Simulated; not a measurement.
Band-structure calculation of HfO$_{2}$ (part 2 of 2)

HfO$_{2}$ (Pca2₁, 12 atoms in the cell); DFT PBE, spin-orbit coupling, plane waves, PAW; cutoff 420 eV, 4×6×6 k-mesh, Gaussian smearing of 0.02 eV. The structure derives from a Materials Project entry.

Geometry of the input (Å; fractional positions):
```
5.2938  0.0000  0.0000
0.0000  5.0692  0.0000
0.0000  0.0000  5.1010
Hf 0.0326  0.2663  0.2400
Hf 0.4674  0.2663  0.7400
Hf 0.5326  0.7337  0.2400
Hf 0.9674  0.7337  0.7400
O  0.3654  0.0676  0.3832
O  0.1346  0.0676  0.8832
O  0.7292  0.4628  0.4899
O  0.7708  0.4628  0.9899
O  0.2708  0.5372  0.9899
O  0.2292  0.5372  0.4899
O  0.8654  0.9324  0.3832
O  0.6346  0.9324  0.8832
```

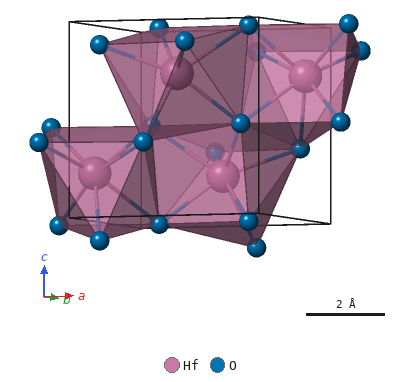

**Figure 1.** The structure as given in the input (polyhedral view of the cell of the calculation, seen at an oblique angle; polyhedra are completed across the faces of the cell). An atom can appear more than once, as a periodic image.

**Output, continued**
```
  k-point 0: bands = ["-45.9208", "-45.9208", "-45.9039", "-45.9039", "-45.9037", "-45.9037", "-45.9020", "-45.9020", "-20.3245", "-20.3245", "-20.3097", "-20.3097", "-20.3064", "-20.3064", "-20.2066", "-20.2066", "-12.9109", "-12.9109", "-12.8970", "-12.8970", "-12.8728", "-12.8728", "-12.6455", "-12.6455", "-12.5966", "-12.5966", "-12.5881", "-12.5881", "-12.4467", "-12.4467", "-12.4357", "-12.4357", "-3.5957", "-3.5957", "-2.2480", "-2.2480", "-2.0802", "-2.0802", "-2.0384", "-2.0384",
      "-1.6790", "-1.6790", "-1.5182", "-1.5182", "-1.4462", "-1.4462", "-1.3346", "-1.3346", "3.2511", "3.2511", "3.2535", "3.2535", "3.2604", "3.2604", "3.2623", "3.2623", "3.2631", "3.2631", "3.2666", "3.2666", "3.2696", "3.2696", "3.2723", "3.2723", "3.2812", "3.2812", "3.2922", "3.2922", "3.2963", "3.2963", "3.3405", "3.3405", "4.9718", "4.9718", "4.9801", "4.9801", "4.9868", "4.9868", "4.9892", "4.9892",
      "4.9928", "4.9928", "4.9976", "4.9976", "4.9995", "4.9995", "5.0033", "5.0033", "5.0068", "5.0068", "5.0083", "5.0083", "5.0106", "5.0106", "5.0168", "5.0168", "5.0251", "5.0251", "5.0350", "5.0350", "5.0386", "5.0386", "5.0890", "5.0890", "9.0570", "9.0570", "9.1289", "9.1289", "9.2826", "9.2826", "9.8959", "9.8959", "10.0984", "10.0984", "10.1378", "10.1378", "11.2334", "11.2334", "11.3251", "11.3251",
      "11.5343", "11.5343", "11.5778", "11.5778", "11.9850", "11.9850", "12.2578", "12.2578", "12.3587", "12.3587", "12.6180", "12.6180", "12.6876", "12.6876", "12.8675", "12.8675", "13.0825", "13.0825", "13.2492", "13.2492", "13.3463", "13.3463", "13.5120", "13.5120", "13.7837", "13.7837", "14.2838", "14.2838", "14.4071", "14.4071", "14.4772", "14.4772", "19.2887", "19.2887", "19.5628", "19.5628", "19.6822", "19.6822", "19.9736", "19.9736",
      "20.1519", "20.1519", "20.2902", "20.2902", "20.3180", "20.3180", "20.3702", "20.3702", "20.6152", "20.6152", "21.1290", "21.1290", "21.5058", "21.5058", "21.6791", "21.6791", "21.8584", "21.8584", "22.0003", "22.0003", "22.6778", "22.6778", "22.7919", "22.7919"]
  k-point 1: bands = ["-45.9196", "-45.9196", "-45.9039", "-45.9039", "-45.9037", "-45.9037", "-45.9033", "-45.9033", "-20.3212", "-20.3212", "-20.3094", "-20.3094", "-20.3030", "-20.3030", "-20.2140", "-20.2140", "-12.9100", "-12.9100", "-12.8830", "-12.8830", "-12.8402", "-12.8402", "-12.6644", "-12.6644", "-12.6045", "-12.6045", "-12.5792", "-12.5792", "-12.4691", "-12.4691", "-12.4539", "-12.4539", "-3.4816", "-3.4816", "-2.2404", "-2.2404", "-2.1106", "-2.1106", "-2.0477", "-2.0477",
      "-1.7245", "-1.7245", "-1.5394", "-1.5394", "-1.4602", "-1.4602", "-1.3418", "-1.3418", "3.2514", "3.2514", "3.2542", "3.2542", "3.2596", "3.2596", "3.2615", "3.2615", "3.2640", "3.2640", "3.2671", "3.2671", "3.2681", "3.2681", "3.2737", "3.2737", "3.2803", "3.2803", "3.2927", "3.2927", "3.2977", "3.2977", "3.3362", "3.3362", "4.9710", "4.9710", "4.9814", "4.9814", "4.9864", "4.9864", "4.9885", "4.9885",
      "4.9908", "4.9908", "4.9969", "4.9969", "4.9998", "4.9998", "5.0045", "5.0045", "5.0078", "5.0078", "5.0100", "5.0100", "5.0114", "5.0114", "5.0162", "5.0162", "5.0239", "5.0239", "5.0345", "5.0345", "5.0394", "5.0394", "5.0837", "5.0837", "9.1861", "9.1861", "9.2039", "9.2039", "9.3626", "9.3626", "9.9494", "9.9494", "10.1831", "10.1831", "10.3788", "10.3788", "11.0861", "11.0861", "11.1555", "11.1555",
      "11.3869", "11.3869", "11.6199", "11.6199", "11.7915", "11.7915", "12.2241", "12.2241", "12.3331", "12.3331", "12.5245", "12.5245", "12.6481", "12.6481", "13.0147", "13.0147", "13.1142", "13.1142", "13.3207", "13.3207", "13.4037", "13.4037", "13.4941", "13.4941", "13.5230", "13.5230", "14.2286", "14.2286", "14.3601", "14.3601", "14.4118", "14.4118", "19.2025", "19.2025", "19.5420", "19.5420", "19.6383", "19.6383", "19.9937", "19.9937",
      "20.0784", "20.0784", "20.3148", "20.3148", "20.3887", "20.3887", "20.5085", "20.5085", "20.7529", "20.7529", "21.2511", "21.2511", "21.6204", "21.6204", "21.7475", "21.7475", "21.8487", "21.8487", "22.0573", "22.0573", "22.6830", "22.6830", "22.8070", "22.8070"]
  k-point 2: bands = ["-45.9161", "-45.9161", "-45.9067", "-45.9067", "-45.9038", "-45.9038", "-45.9037", "-45.9037", "-20.3165", "-20.3165", "-20.3107", "-20.3107", "-20.2869", "-20.2869", "-20.2340", "-20.2340", "-12.8950", "-12.8950", "-12.8461", "-12.8461", "-12.7774", "-12.7774", "-12.6890", "-12.6890", "-12.6232", "-12.6232", "-12.5877", "-12.5877", "-12.5275", "-12.5275", "-12.4800", "-12.4800", "-3.1685", "-3.1685", "-2.3291", "-2.3291", "-2.2022", "-2.2022", "-2.0933", "-2.0933",
      "-1.7539", "-1.7539", "-1.5855", "-1.5855", "-1.4590", "-1.4590", "-1.3656", "-1.3656", "3.2522", "3.2522", "3.2550", "3.2550", "3.2586", "3.2586", "3.2612", "3.2612", "3.2638", "3.2638", "3.2671", "3.2671", "3.2680", "3.2680", "3.2732", "3.2732", "3.2824", "3.2824", "3.2921", "3.2921", "3.3028", "3.3028", "3.3251", "3.3251", "4.9708", "4.9708", "4.9784", "4.9784", "4.9849", "4.9849", "4.9875", "4.9875",
      "4.9940", "4.9940", "4.9975", "4.9975", "5.0014", "5.0014", "5.0030", "5.0030", "5.0076", "5.0076", "5.0104", "5.0104", "5.0133", "5.0133", "5.0155", "5.0155", "5.0254", "5.0254", "5.0337", "5.0337", "5.0423", "5.0423", "5.0694", "5.0694", "9.2312", "9.2312", "9.5206", "9.5206", "9.9731", "9.9731", "9.9989", "9.9989", "10.3378", "10.3378", "10.7129", "10.7129", "10.7674", "10.7674", "10.8603", "10.8603",
      "11.0795", "11.0795", "11.5532", "11.5532", "11.7703", "11.7703", "11.9763", "11.9763", "12.3644", "12.3644", "12.4067", "12.4067", "12.6796", "12.6796", "12.7069", "12.7069", "12.7713", "12.7713", "13.0837", "13.0837", "13.4831", "13.4831", "13.5189", "13.5189", "13.8830", "13.8830", "14.1837", "14.1837", "14.2721", "14.2721", "14.2946", "14.2946", "19.0285", "19.0285", "19.2881", "19.2881", "19.5872", "19.5872", "19.8318", "19.8318",
      "20.2271", "20.2271", "20.3828", "20.3828", "20.4339", "20.4339", "20.5488", "20.5488", "21.4811", "21.4811", "21.6405", "21.6405", "21.7285", "21.7285", "21.8128", "21.8128", "21.8926", "21.8926", "22.1945", "22.1945", "22.5996", "22.5996", "23.0654", "23.0654"]
  k-point 47: bands = ["-45.9076", "-45.9076", "-45.9076", "-45.9076", "-45.9076", "-45.9076", "-45.9076", "-45.9076", "-20.2923", "-20.2923", "-20.2899", "-20.2899", "-20.2864", "-20.2864", "-20.2845", "-20.2845", "-12.8623", "-12.8623", "-12.8604", "-12.8604", "-12.8422", "-12.8422", "-12.8285", "-12.8285", "-12.5213", "-12.5213", "-12.5086", "-12.5086", "-12.5027", "-12.5027", "-12.4930", "-12.4930", "-2.5404", "-2.5404", "-2.5267", "-2.5267", "-2.5176", "-2.5176", "-2.5136", "-2.5136",
      "-1.5413", "-1.5413", "-1.4683", "-1.4683", "-1.4538", "-1.4538", "-1.4491", "-1.4491", "3.2511", "3.2511", "3.2553", "3.2553", "3.2562", "3.2562", "3.2592", "3.2592", "3.2655", "3.2655", "3.2677", "3.2677", "3.2688", "3.2688", "3.2699", "3.2699", "3.2893", "3.2893", "3.2971", "3.2971", "3.3032", "3.3032", "3.3040", "3.3040", "4.9813", "4.9813", "4.9814", "4.9814", "4.9842", "4.9842", "4.9843", "4.9843",
      "4.9951", "4.9951", "4.9974", "4.9974", "4.9983", "4.9983", "4.9989", "4.9989", "5.0061", "5.0061", "5.0091", "5.0091", "5.0093", "5.0093", "5.0118", "5.0118", "5.0345", "5.0345", "5.0360", "5.0360", "5.0362", "5.0362", "5.0458", "5.0458", "10.2107", "10.2107", "10.2641", "10.2641", "10.2793", "10.2793", "10.3013", "10.3013", "10.6337", "10.6337", "10.6735", "10.6735", "10.6806", "10.6806", "10.7019", "10.7019",
      "11.6416", "11.6416", "11.6474", "11.6474", "11.6600", "11.6600", "11.6687", "11.6687", "12.2574", "12.2574", "12.3562", "12.3562", "12.4013", "12.4013", "12.4061", "12.4061", "12.9464", "12.9464", "13.0009", "13.0009", "13.0426", "13.0426", "13.0714", "13.0714", "13.6478", "13.6478", "13.6589", "13.6589", "13.6695", "13.6695", "13.6721", "13.6721", "19.0199", "19.0199", "19.0641", "19.0641", "19.0718", "19.0718", "19.1317", "19.1317",
      "20.1505", "20.1505", "20.2490", "20.2490", "20.2966", "20.2966", "20.3214", "20.3214", "21.2778", "21.2778", "21.2972", "21.2972", "21.3260", "21.3260", "21.3538", "21.3538", "22.8613", "22.8613", "22.9182", "22.9182", "23.0326", "23.0326", "23.1419", "23.1419"]
--- Löwdin populations: 12 sites ---
  site symbol       q [e]
     0     Hf     24.5530
     1     Hf     24.5530
     2     Hf     24.5530
     3     Hf     24.5530
     4      O      6.6743
     5      O      6.6743
     6      O      6.6765
     7      O      6.6765
     8      O      6.6765
     9      O      6.6765
    10      O      6.6743
    11      O      6.6743
  spilling = 0.002532 (of n_electrons = 152.000000)
```

**File populations.tsv**
```
# site	symbol	l	j	q
# orbitals = lowdin
# n_electrons = 152.000000
# spilling = 0.002532
0	Hf	0_5S	0.5	1.969066
0	Hf	0_6S	0.5	0.443642
0	Hf	1_5P	0.5	1.995966
0	Hf	1_5P	1.5	3.987762
0	Hf	2_5D	1.5	0.876578
0	Hf	2_5D	2.5	1.283233
0	Hf	3_4F	2.5	5.998676
0	Hf	3_4F	3.5	7.998108
1	Hf	0_5S	0.5	1.969066
1	Hf	0_6S	0.5	0.443642
1	Hf	1_5P	0.5	1.995966
1	Hf	1_5P	1.5	3.987762
1	Hf	2_5D	1.5	0.876578
1	Hf	2_5D	2.5	1.283233
1	Hf	3_4F	2.5	5.998676
1	Hf	3_4F	3.5	7.998108
2	Hf	0_5S	0.5	1.969066
2	Hf	0_6S	0.5	0.443642
2	Hf	1_5P	0.5	1.995966
2	Hf	1_5P	1.5	3.987762
2	Hf	2_5D	1.5	0.876578
2	Hf	2_5D	2.5	1.283233
2	Hf	3_4F	2.5	5.998676
2	Hf	3_4F	3.5	7.998108
3	Hf	0_5S	0.5	1.969066
3	Hf	0_6S	0.5	0.443642
3	Hf	1_5P	0.5	1.995966
3	Hf	1_5P	1.5	3.987762
3	Hf	2_5D	1.5	0.876578
3	Hf	2_5D	2.5	1.283233
3	Hf	3_4F	2.5	5.998676
3	Hf	3_4F	3.5	7.998108
4	O	0_2S	0.5	1.699578
4	O	1_2P	0.5	1.664784
4	O	1_2P	1.5	3.309898
5	O	0_2S	0.5	1.699578
5	O	1_2P	0.5	1.664784
5	O	1_2P	1.5	3.309898
6	O	0_2S	0.5	1.695199
6	O	1_2P	0.5	1.666646
6	O	1_2P	1.5	3.314649
7	O	0_2S	0.5	1.695199
7	O	1_2P	0.5	1.666646
7	O	1_2P	1.5	3.314649
8	O	0_2S	0.5	1.695199
8	O	1_2P	0.5	1.666646
8	O	1_2P	1.5	3.314649
9	O	0_2S	0.5	1.695199
9	O	1_2P	0.5	1.666646
9	O	1_2P	1.5	3.314649
10	O	0_2S	0.5	1.699578
10	O	1_2P	0.5	1.664784
10	O	1_2P	1.5	3.309898
11	O	0_2S	0.5	1.699578
11	O	1_2P	0.5	1.664784
11	O	1_2P	1.5	3.309898
```

**Summary**

| quantity | value |
| --- | --- |
| outcome | converged |
| space group (tolerance 0.01 Å) | Pca2₁ (29) |
| electrons treated | 152 |
| free energy | −67520.8650 eV |
| Fermi energy | 16.638 eV |
| gap on the k-point mesh | 4.32 eV |
| gap on the band path | 4.39 eV |
| net moment of the cell | 0.00 μB |
| integrated absolute moment | 0.00 μB |
| pressure | −0.24 GPa |
| largest force (length of the vector) | 0.007 eV/Å |
| hardware | 4 threads of Intel Xeon @ 2.70GHz, 189 GiB of memory available, shared host |
| wall time | 5.4 min (CPU time 21 min) |
| peak memory | 4.5 GiB |
